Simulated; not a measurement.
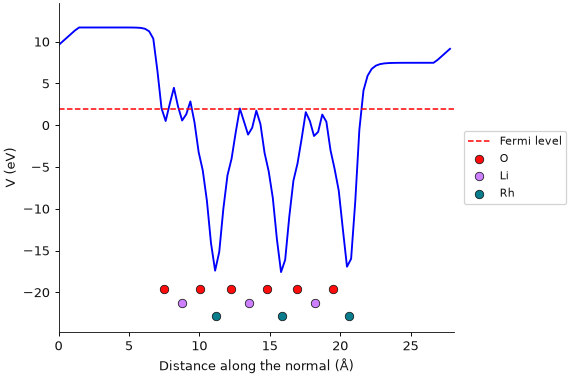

Plane-averaged electrostatic potential energy of an electron across the slab; circles at the bottom mark the heights of the atoms.

Calculation on a (001) slab cut from LiRhO₂ (R-3m), unrelaxed, ended by Rh above and O below, 12 atoms in the cell.

Method: DFT PBE, scalar-relativistic, plane waves, PAW, no spin polarisation, 9×9×1 k mesh, 420 eV cutoff, Gaussian smearing of 0.05 eV.

Q: What is the work function?

A: The work function is 5.55 eV at the right face and 9.77 eV at the left.

Q: Do the two faces differ, and what does that say about the slab's dipole?

A: The vacuum level is 4.22 eV higher at the left than at the right, so the slab carries a dipole along its normal; the ramp in the vacuum, at or near the edge of the plot, is the dipole correction that keeps each side flat.

Q: How thick are slab and vacuum?

A: The outermost atoms are 13.1 Å apart, which leaves 15.0 Å of vacuum in a cell 28.1 Å high.

The atoms aren't at rest in this cell (largest force 1.2 eV/Å), so the relaxed material can differ.

The PBE single point behind this (12 atoms in its input) took 20 s of wall time on one thread (processor not recorded). The program was a development build.
